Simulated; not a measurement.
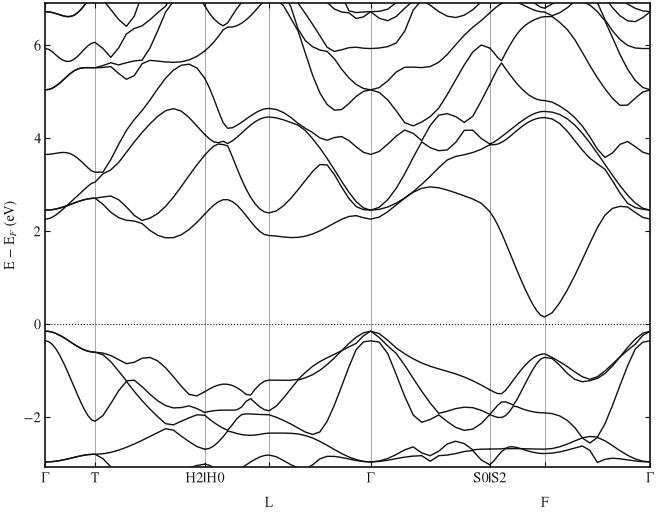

What does this figure show?

Band structure of SrZrN₂, space group R-3m, 4 atoms in the cell. Level of theory: DFT PBE, scalar-relativistic, plane waves, PAW, no spin polarisation, 12×12×12 k mesh, Gaussian smearing of 0.01 eV. Energies are counted from the Fermi level.

The material is gapped. The gap along this path is 0.31 eV and indirect, from the valence-band top at Γ to the conduction-band bottom at F; the smallest direct gap is 0.79 eV, at F. Two bands meet at the valence-band top at Γ: it is doubly degenerate (spin aside). The top valence band spans 1.4 eV and the lowest conduction band 2.8 eV. The direct gaps are 3.11 eV at L, 0.79 eV at F and 3.31 eV at T.

The PBE single point behind this (4 atoms in its input) took 43 s of wall time on one thread of Intel Xeon 6975P-C (Granite Rapids). The host was shared with other jobs. The program was a development build.
